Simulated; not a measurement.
Read the following structure.

```cif
data_structure
_symmetry_space_group_name_H-M 'P 1'
_symmetry_Int_Tables_number 1
_cell_length_a 4.0981
_cell_length_b 4.0981
_cell_length_c 5.6243
_cell_angle_alpha 90.000
_cell_angle_beta 90.000
_cell_angle_gamma 90.000
_cell_volume 94.46
loop_
_atom_site_label
_atom_site_type_symbol
_atom_site_fract_x
_atom_site_fract_y
_atom_site_fract_z
_atom_site_occupancy
In1 In 0.00000 0.00000 0.00000 1
P1 P 0.00000 0.00000 0.50000 1
In2 In 0.50000 0.50000 0.50000 1
P2 P 0.50000 0.50000 0.00000 1
```

Q: Summarise the structure in words.

A: It has the composition InP. It belongs to space group I4/mmm (No. 139) and has a body-centred tetragonal lattice. The cell has 4 atoms, namely 2 In, 2 P. The polyhedra are InP6 octahedra; they share corners and edges. Each In atom has six P in an octahedral arrangement at 2.81 to 2.90 Å around it. P is coordinated by six In in an octahedral arrangement at 2.81 to 2.90 Å. The bonds build a three-dimensional framework.

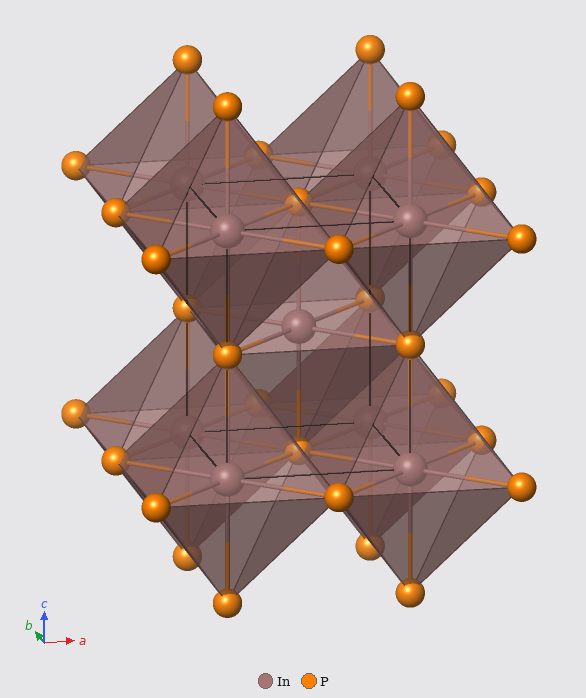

Shown here is a polyhedral view of the crystal, taken slightly off an axis. Atoms at the boundary of the conventional unit cell (the box) are drawn once for each face, edge or corner they touch. Some neighbours outside the box are added.

The structure was taken from a structure as deposited in the Crystallography Open Database. The cell was then strained or its atoms displaced on purpose. A calculation with the program used it as input.

At this level of theory the cell isn't at rest (stretched, at -9 GPa), so its distances can differ from those at equilibrium, the more so the softer the solid.

Cost: the PBEsol single point behind this (2 atoms in its input) took 18 s of wall time on one thread of Intel Xeon at 2.5 GHz (Skylake/Cascade Lake), with a peak memory of 0.44 GiB. Command: `dft run input.yaml --threads 1 --pin off --max-ram 2560MiB --backend cpu --events-out ev --progress --plain --runs-dir out`. The host was shared, so the time is rough. The program was a development build.
